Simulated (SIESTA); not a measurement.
**A series of single points on Mo2C**

System: Mo2C (P-3m1, 3 atoms in the cell).
Method: Kohn-Sham DFT of a periodic cell, LDA, PseudoDojo 0.4 standard, converted to PSML, no spin polarisation (SIESTA 5.4.2).

The 7 runs differ only in the geometry, by an even scaling of the cell at fixed fractional positions. The structure derives from a Materials Project entry.

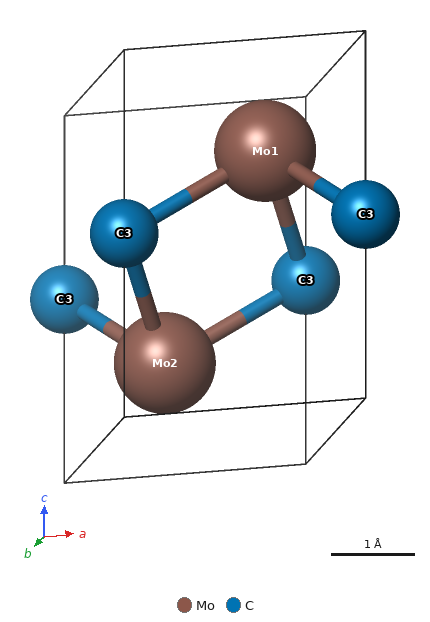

Figure 1. The structure of run 4 (ball-and-stick view of the cell of the calculation, seen at an oblique angle; atoms are numbered from 1 in the order of the input). An atom can appear more than once, as a periodic image.

**Input of run 4**
```
SystemName                      Mo2C
SystemLabel                     Mo2C
NumberOfSpecies                 2
NumberOfAtoms                   3
%block ChemicalSpeciesLabel
  1  42 Mo
  2   6 C
%endblock ChemicalSpeciesLabel

LatticeConstant                 1.0 Ang
%block LatticeVectors
     3.0560497016     0.0000000000     0.0000000000
    -1.5280248508     2.6466166768     0.0000000000
     0.0000000000     0.0000000000     4.6389568500
%endblock LatticeVectors
AtomicCoordinatesFormat         Fractional
%block AtomicCoordinatesAndAtomicSpecies
     0.6666666667     0.3333333333     0.7502315700  1  Mo
     0.3333333333     0.6666666667     0.2497684300  1  Mo
     0.0000000000     0.0000000000     0.5000000000  2  C
%endblock AtomicCoordinatesAndAtomicSpecies

%block kgrid.MonkhorstPack
   10   0   0  0.0
    0  10   0  0.0
    0   0   6  0.0
%endblock kgrid.MonkhorstPack
XC.Functional                   LDA
XC.Authors                      PW92
PAO.BasisSize                   DZP
PAO.EnergyShift                 0.003 Ry
Mesh.Cutoff                     800 Ry
OccupationFunction              FD
ElectronicTemperature           0.05 eV
MaxSCFIterations                120
SCF.MustConverge                false
SCF.Mixer.Method                Pulay
SCF.Mixer.Weight                0.25
SCF.Mixer.History               8
SCF.DM.Tolerance                5.0e-05
SCF.H.Tolerance                 1.0e-03 eV
WriteForces                     true
Charge.Mulliken                 end
BandLinesScale                  ReciprocalLatticeVectors
%block BandLines
    1    0.000000   0.000000   0.000000  \Gamma
   11    0.500000   0.000000   0.000000  M
    6    0.333333   0.333333   0.000000  K
   13    0.000000   0.000000   0.000000  \Gamma
    6    0.000000   0.000000   0.500000  A
   11    0.500000   0.000000   0.500000  L
    6    0.333333   0.333333   0.500000  H
   13    0.000000   0.000000   0.500000  A
    1    0.500000   0.000000   0.500000  L
    6    0.500000   0.000000   0.000000  M
    1    0.333333   0.333333   0.000000  K
    6    0.333333   0.333333   0.500000  H
%endblock BandLines
%block PAO.Basis
  Mo 5
  n=4 0 2
    3.234 0.000
  n=5 0 2
    8.826 0.000
  n=4 1 2
    3.729 0.000
  n=5 1 1
    8.826
  n=4 2 2
    6.749 0.000
%endblock PAO.Basis
```

Command:
```bash
siesta < Mo2C.fdf > Mo2C.out 2>&1
```

Lattice vectors (Å) and fractional positions of run 4:
```
   3.056050    0.000000    0.000000
  -1.528025    2.646617    0.000000
   0.000000    0.000000    4.638957
Mo  0.666667  0.333333  0.750232
Mo  0.333333  0.666667  0.249768
C   0.000000  0.000000  0.500000
```

Run 5 has the same physical settings and fractional positions; its lattice vectors (Å) are:
```
   3.076289    0.000000    0.000000
  -1.538145    2.664144    0.000000
   0.000000    0.000000    4.669679
```

**Results, with one run withheld**

| run | volume per atom (Å³) | free energy per atom, from the lowest run given (meV) | pressure (GPa) |
| --- | --- | --- | --- |
| 1 | 11.757 | 21.40 | 14.56 |
| 2 | 12.007 | 4.91 | 6.71 |
| 3 | 12.257 | 0.00 | −0.25 |
| 4 | 12.507 | 5.46 | −6.55 |
| 5 | 12.757 | ? | ? |
| 6 | 13.007 | 43.26 | −17.29 |
| 7 | 13.257 | 73.86 | −21.80 |

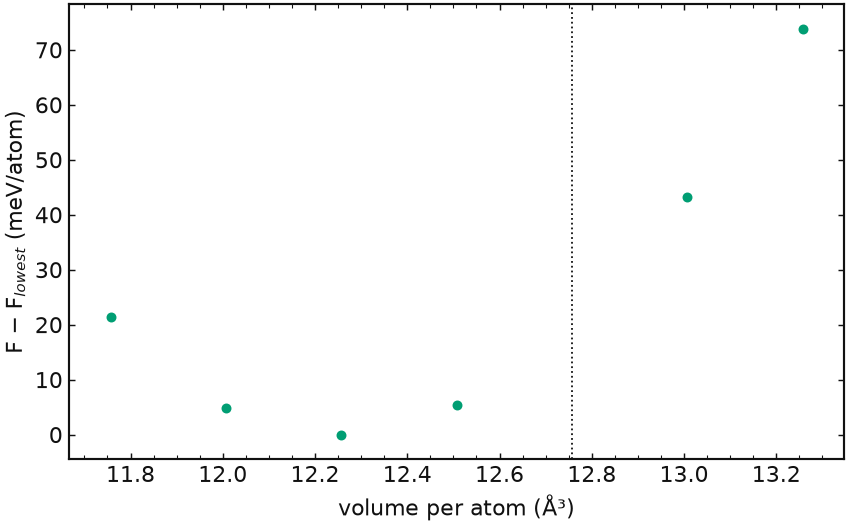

Figure 2. Free energy per atom of the runs given; the dotted line marks run 5.

What should run 5 give?

A cubic polynomial in V^(−2/3) (the Birch–Murnaghan form), fitted to the 6 runs given, misses them by at most 0.02 meV per atom. With x = V^(−2/3) − 0.18619 Å⁻², it reads F = 3.2529 − 3209.9 x + 7.8847e+05 x² + 6.7213e+05 x³ (meV per atom). At run 5 it gives 20.19 meV per atom, and the run itself gives 20.16. The slope of the fit gives a pressure −dF/dV of −12.22 GPa there, and the run prints −12.21 GPa. The fit has its minimum at 12.246 Å³ per atom, where V d²F/dV² gives 327 GPa. Cell shape and fractional positions are held, so this is the stiffness under even scaling; the relaxed bulk modulus wasn't computed.

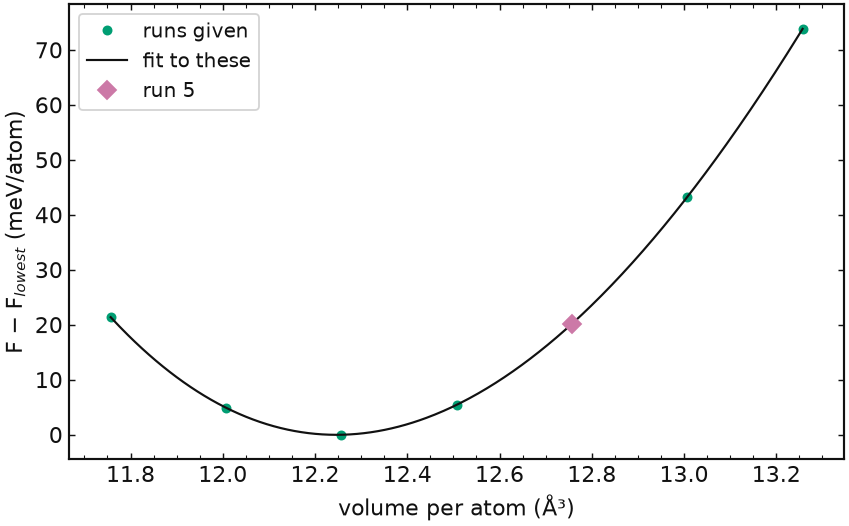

Figure 3. The fit and the withheld run.

**Some lines of the output (run 5)**
```
[...]
outcell: Cell volume (Ang**3)        :     38.2712
stepf: Fermi-Dirac step function
siesta: Etot    =     -3982.532161
siesta: FreeEng =     -3982.550311
        iscf     Eharris(eV)        E_KS(eV)     FreeEng(eV)     dDmax    Ef(eV) dHmax(eV)
siesta: E_KS(eV) =            -3993.2655
siesta: E_KS - E_eggbox =     -3993.2655
siesta: Etot    =     -3993.265483
siesta: FreeEng =     -3993.281236
siesta:         Fermi =      -5.285765
siesta: Cell volume =         38.271190 Ang**3
    Orbital volume contribution        =           3.847519 eV
```

Notes: Points of doubt noted for this run: mulliken charges of long orbitals. With a small basis of atomic orbitals these values can differ much from converged plane-wave results.

Wall time of the runs with 3 atoms in the input: LDA single point (6 runs), 61 to 81 s each; LDA band structure, 74 s. They ran on one thread of AMD EPYC 9R45 (Zen 5). Launch command of the longest: `siesta Mo2C.fdf > Mo2C.out 2>&1`. The times give a sense of scale, and aren't a controlled comparison. The hosts were shared with other jobs, which can slow a run.
